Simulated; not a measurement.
# Ge (Imma): equation of state

Aim: energy against volume of Ge in PBEsol, for its equilibrium volume and stiffness.

All numbers are computed with an electronic-structure code; they aren't measurements. Logs are shortened: lines on timing, memory, paths and dates and some standing lists are left out, and cuts for length are marked.

## Step 1: The structure

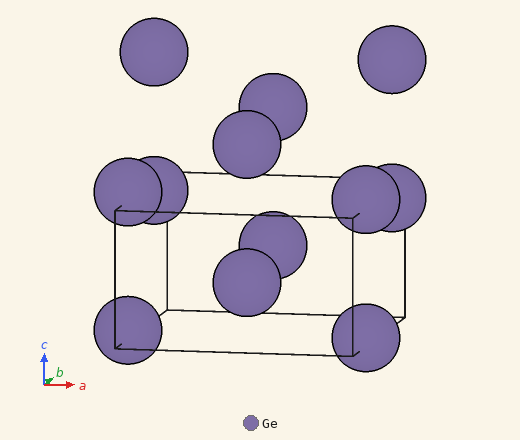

The structure, seen slightly off an axis (germanium purple).

This isn't the form of Ge at room conditions, which is diamond.

## Step 2: Equation of state, PBEsol

Potentials or basis: all-electron LAPW, scalar-relativistic.

No new run: the results of the series are fitted here.

Results:

- Equilibrium volume: 18.39 Å³/atom
- Bulk modulus at fixed shape and positions: 80 GPa
- Pressure derivative of the bulk modulus: 4.9

Energy against volume, from the lowest point:
```
volume (Å³/atom)  energy (meV/atom)
          17.874               3.51
          18.254               0.00
          18.634               0.57
          19.014               4.74
          19.395              12.12
          19.775              22.31
          20.155              35.02
```

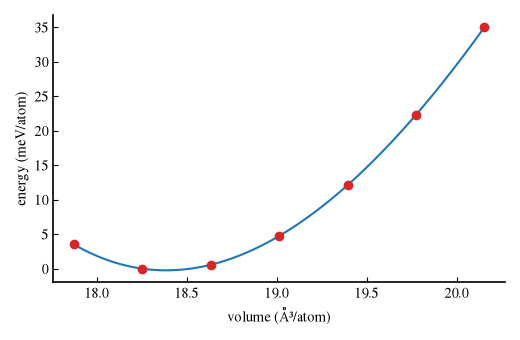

The points and the Birch-Murnaghan fit.

Caveat: the cell was scaled at fixed shape and fractional positions, which overstates the stiffness of a crystal with free parameters, most of all of layers and chains.

Time and hardware: the PBEsol equation of state behind this (2 atoms in its input) took 4.2 min of wall time on one thread of Arm Neoverse V2. The host was shared, and the program was a development build.
